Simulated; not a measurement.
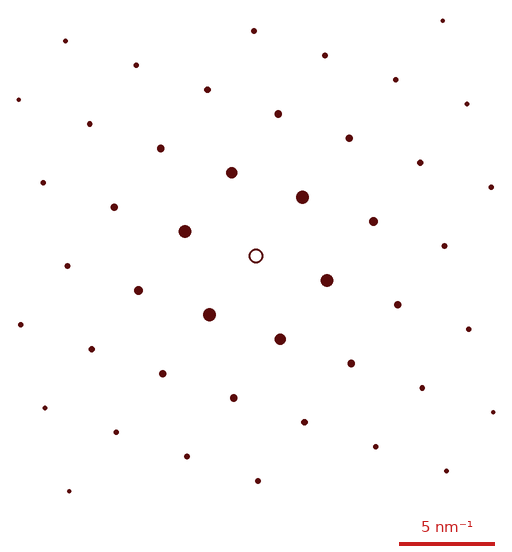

The pattern is a kinematic simulation for 200 kV electrons (no multiple scattering; isotropic B = 1 Å²).

Candidate phases (model or computed cells):
A. Ba, space group Pm-3n (No. 223), a = 8.148 Å
B. Li, space group Fm-3m (No. 225), a = 4.378 Å
C. Ag, space group Pm-3m (No. 221), a = 2.752 Å
D. Li, space group Im-3m (No. 229), a = 3.363 Å

Which candidate gives this pattern, and along which zone?

Candidate B (Li), along [110] or an equivalent direction. The spots form a centred rectangular net with both shortest vectors at d = 2.53 Å, 70.5° apart. They index as -1 1 -1 and -1 1 1; no zone of the other candidates with indices up to 3 has this net.

Cost: 4 timed runs behind this took 0.89 to 23 s of wall time each, on 1 to 4 threads of Arm Neoverse V2 or Intel Xeon Platinum 8259CL (Skylake/Cascade Lake), where recorded. Some shared hosts; development build.
